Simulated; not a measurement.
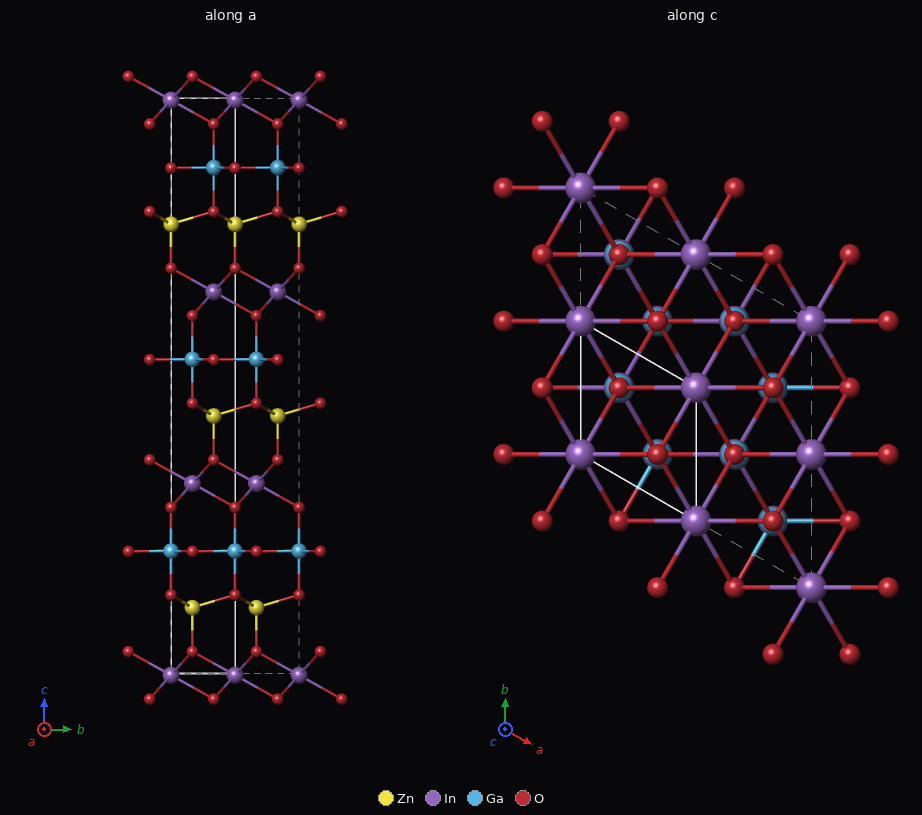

Ball-and-stick representation of a periodic structure, projected along the a axis and along the c axis. Shown are 2×2×1 repeats of the conventional unit cell, one of them outlined in solid lines. Some neighbours outside the box are added.

ZnInGaO$_{4}$, space group R3m (No. 160), a = 3.36 Å, b = 3.36 Å, c = 26.11 Å, α = 90.00°, β = 90.00°, γ = 120.00°.

Calculation details: DFT PBE, scalar-relativistic, plane waves, PAW; 420 eV cutoff, k-points about 0.18 Å⁻¹ apart, Gaussian smearing of 0.02 eV, no spin polarisation.

How large a gap does the method give, if there is one?

Answer. A semiconductor at this level, with a gap of 1.11 eV, direct.

Its origin is a structure listed in the Materials Project. Earlier steps of the study may have refined or changed the cell and positions. It was run through an electronic-structure code as a DFT input.

Cost: the run behind this (7 atoms in its input, 2 SCF iterations) took 40 s (wall time) on 2 threads of Intel Xeon at 2.7 GHz, with a peak memory of 0.71 GiB. The host was shared with other jobs. The program was a development build.
